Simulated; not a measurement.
**Single-point calculation, with input and output: WO$_{2}$**

WO$_{2}$ (6 atoms in the cell), computed with DFT, PBEsol, plane waves, PAW.

The structure derives from an entry of the Crystallography Open Database. The run did not end well. Figures and captions count atoms from 1; the log counts them from 0 in places.

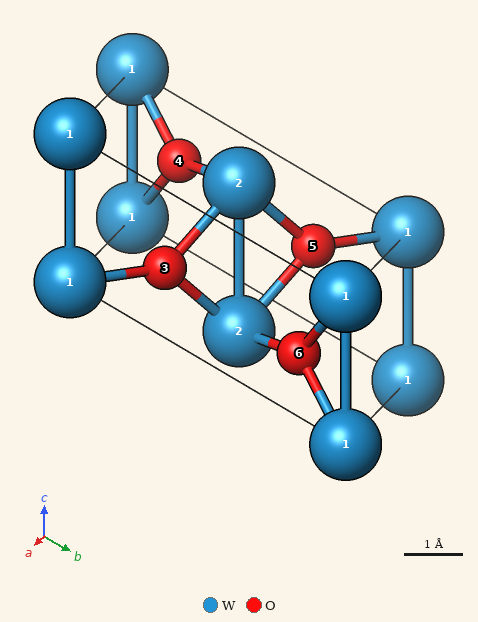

*The structure (ball-and-stick view of the cell of the calculation, seen slightly off an axis; atoms are numbered from 1 in the order of the input). An atom can appear more than once, as a periodic image.*

Near neighbours in the periodic cell (some may lie outside the picture): W has 6 O at 1.96 to 2.04 Å and 2 W at 2.67 Å; O has 3 W at 1.96 to 2.04 Å.

**Input file**
```yaml
crystal:
  lattice:
    - [4.9551649412, 0.0, 0.0]
    - [0.0, 5.6285904994, 0.0]
    - [0.0, -1.2662799712, 2.3502992256]
  atoms:
    - { symbol: W, position: [0.0, 0.0, 0.0], spin: 1.0 }
    - { symbol: W, position: [0.5, 0.5, 0.0], spin: 1.0 }
    - { symbol: O, position: [0.7196830232, 0.2803169768, 0.2803169768], spin: 1.0 }
    - { symbol: O, position: [0.2196830232, 0.2196830232, 0.7196830232], spin: 1.0 }
    - { symbol: O, position: [0.2803169768, 0.7196830232, 0.7196830232], spin: 1.0 }
    - { symbol: O, position: [0.7803169768, 0.7803169768, 0.2803169768], spin: 3.0 }
basis:
  ecutwfc: 420
kpoints:
  mp_grid: { grid: [7, 6, 15] }
hamiltonian:
  xc: pbesol
scf:
  occupations: { method: gaussian, width: 0.1 }
output:
  forces: true
  eigenvalues: true
  stress: true
magnetization:
  spin_polarized: true
```

Machine: 4 threads of Intel Xeon @ 2.50GHz (Skylake/Cascade Lake), 189 GiB of memory available, shared host.

Launch command:
```bash
dft run input.yaml --threads 4 --pin off --max-ram 10240MiB --backend cpu --events-out ev --progress --plain --runs-dir out
```

**The program's output**
```
Warning: crystal.symmetry: narrowed to the stabiliser of the k-point mesh — unitary ops 4 → 1; excluded 3 operations that carry a point of the 7×6×15 mesh (shift [0, 0, 0]) off the mesh (the run samples exactly the mesh kpoints.mp_grid names, as under crystal.symmetry.detect: false, and its converged state has the mesh's symmetry, not the crystal's; ε∞, the Born charges and the force constants of a linear response (`dielectric:` by the response, `phonons.method: dfpt`) are averaged over those of the crystal's operations that the state keeps within a tolerance, where `mesh_tensors`, `unaveraged_element` or `gamma_mean_max_change_ev_ang2` stands beside them; a row that `dielectric.field_direction` solves alone is averaged likewise, with nothing beside; a Γ-centred mesh of equal divisions is mapped onto itself by every operation and keeps the whole group, as does a half-shifted one under kpoints.further_shifts: images)
Warning: where an SCF of this run starts from atoms to list the orders of its open shells, O (site 5, from 0) starts with 2.00 μB on its 2p shell, in the place of the 3.00 μB that the deck gives it: its open shells can hold no more by Hund's first rule. To start from spheres of the given moment, type scf.initial_density.shell_occupations: []
Engine: dft, x86_64-unknown-linux-gnu
Pseudopotentials: kind: paw
Pseudopotential: W, paw, valence charge 14, recommended cutoff 420 eV (normal), W.paw
Pseudopotential: O, paw, valence charge 6, recommended cutoff 420 eV (normal), O.paw
Functional definition: PBEsol
  exchange = pbesol_x
  correlation = pbesol_c
Crystal: 6 atoms, lattice volume = 65.551 Å³
Basis set: ecut = 420 eV, 1333 PW (Γ), exchange–correlation on 72×80×36 points (8 copies of the dense FFT grid, shifted against one another)
Bands: 36, of which v1, the nominal top of the filled ones, is band 26 counted from 1 (25 counted from 0)
Symmetry: 1 space group operations
k-points: 316 of 630 (time reversal used)
Non-local potential: W, projectors of the file, l = 0: 3, l = 1: 2, l = 2: 2, l = 3: 1
Non-local potential: O, projectors of the file, l = 0: 2, l = 1: 2, l = 2: 1
PAW form: soft (Blöchl's): semilocal exchange-correlation on the pseudo side does not see the compensation charge
PAW frozen core: W, regenerated for the run's functional, and the local potential with it (the file was generated under x = pbe(κ = 0.804, μ = 0.2195149727645171), c = pbe(β = 0.06672455060314922))
PAW frozen core: O, regenerated for the run's functional, and the local potential with it (the file was generated under x = pbe(κ = 0.804, μ = 0.2195149727645171), c = pbe(β = 0.06672455060314922))
PAW one-centre angular grid: W, 590 points (default); XC on 64 Gauss nodes
PAW one-centre angular grid: O, 110 points (default); XC on 64 Gauss nodes
Initial density: superposition of atomic densities (chi_scale 0.1, normalization cell, long waves kept (reshape's long-wave potential 0.00 eV rms))
Starting moments: Σ|m| = 8 μB on 6 of 6 sites
Initial wavefunctions: pseudopotential atomic-orbital guess
Functional: x = pbesol(κ = 0.804, μ = 0.12345679012345678), c = pbesol(β = 0.046)
iter 1 solved again at ethr=2.39e-3 eV; its pass at ethr=3.10e-3 eV (dr2=1.24e0 eV) is discarded
SCF iter   1: F=—  HF=-22748.830992 eV  |F-HF|=—  |Δ(HF+E_count)|=         —  Δρ=1.10e-1 (↑9.34e-2 ↓1.10e-1)  dr2=1.24e0  dr2_m=5.85e0  M=0.326 μB ∫|m|=0.503 μB  β_m=0.30  ethr=2.39e-3  ⟨swp⟩=1.0  Hψ=123396  notcnv=0
Mixer restart at iter 1: flushing history
preconditioner: auto → Kerker (q_TF=auto, 2.625 Å⁻¹)  [metal: Δε(μ)=0.002 eV  Ē_g=13.383 eV  σ=0.100 eV  W_gap=0.01  n_scr=14 (ndim 8)  ℏωp=27.5 eV  f_vac=0.000  D(μ)=1.89/eV (n_scr^D=8)]
spin=Collinear: Kerker preconditioning applied to the charge; magnetization (m = ρ↑ − ρ↓) channel mixes plain (no charge-response kernel on spin).
SCF iter   2: F=—  HF=-22752.848688 eV  |F-HF|=—  |Δ(HF+E_count)|=    4.02e0  Δρ=8.22e-2 (↑6.53e-2 ↓8.22e-2)  dr2=1.01e0  dr2_m=3.03e0  M=0.260 μB ∫|m|=0.393 μB  β_m=0.65  ethr=2.39e-3  ⟨swp⟩=1.5  Hψ=25809  notcnv=0
SCF iter   3: F=—  HF=-22757.996553 eV  |F-HF|=—  |Δ(HF+E_count)|=    5.15e0  Δρ=9.58e-3 (↑9.58e-3 ↓7.01e-3)  dr2=1.22e-1  dr2_m=2.43e-3  M=0.016 μB ∫|m|=0.040 μB  β_m=0.78  ethr=1.95e-3  ⟨swp⟩=2.8  Hψ=43910  notcnv=0  defer=1123
SCF iter   4: F=—  HF=-22757.993201 eV  |F-HF|=—  |Δ(HF+E_count)|=   3.35e-3  Δρ=2.48e-3 (↑2.48e-3 ↓2.09e-3)  dr2=9.87e-3  dr2_m=9.56e-5  M=0.004 μB ∫|m|=0.011 μB  β_m=0.89  ethr=2.35e-4  ⟨swp⟩=2.4  Hψ=37317  notcnv=0  defer=2123
SCF iter   5: F=—  HF=-22758.002853 eV  |F-HF|=—  |Δ(HF+E_count)|=   9.65e-3  Δρ=8.96e-4 (↑8.96e-4 ↓8.83e-4)  dr2=2.97e-3  dr2_m=5.49e-7  M=0.000 μB ∫|m|=0.001 μB  β_m=0.94  ethr=1.90e-5  ⟨swp⟩=2.2  Hψ=31706  notcnv=0  defer=2124
```

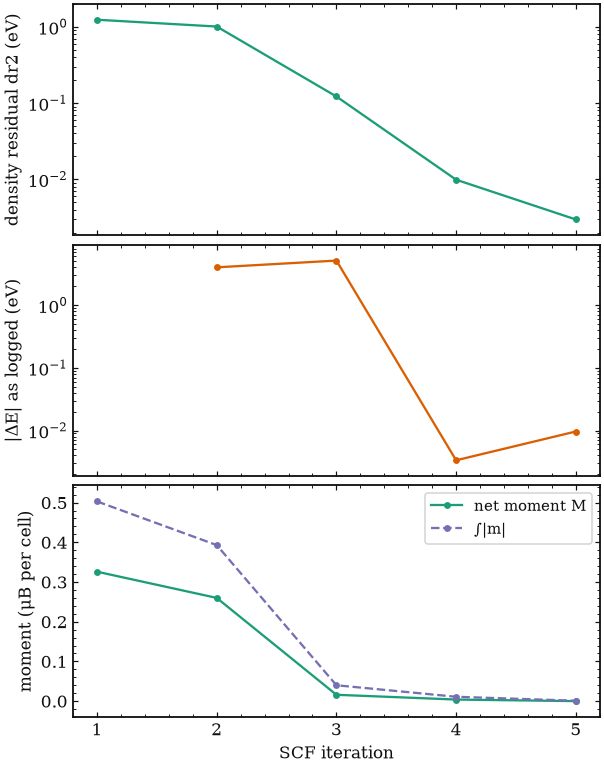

*Convergence of the self-consistent field: density residual dr2, size of the energy change and magnetic moment against the SCF iteration.*

The run ended after 5 iterations. The net moment goes from 0.3 to 0.0 μB per cell, and ∫|m| falls to zero.

```
Error: SIGTERM received: cancelled by the caller after 5 completed SCF iterations
```

**Outcome**

| quantity | value |
| --- | --- |
| outcome | stopped at the time limit |
| space group (tolerance 0.01 Å) | P4₂/mnm (136) |
| wall time | 48 s (CPU time 2.5 min) |
| peak memory | 1.2 GiB |

**What went wrong**

Settings chosen away from the usual ones: magnetization set to {"spin_polarized": true}. The run was cut off by its time limit, so the output is incomplete. The program warns: the k-point mesh lowers the symmetry that the run can use.
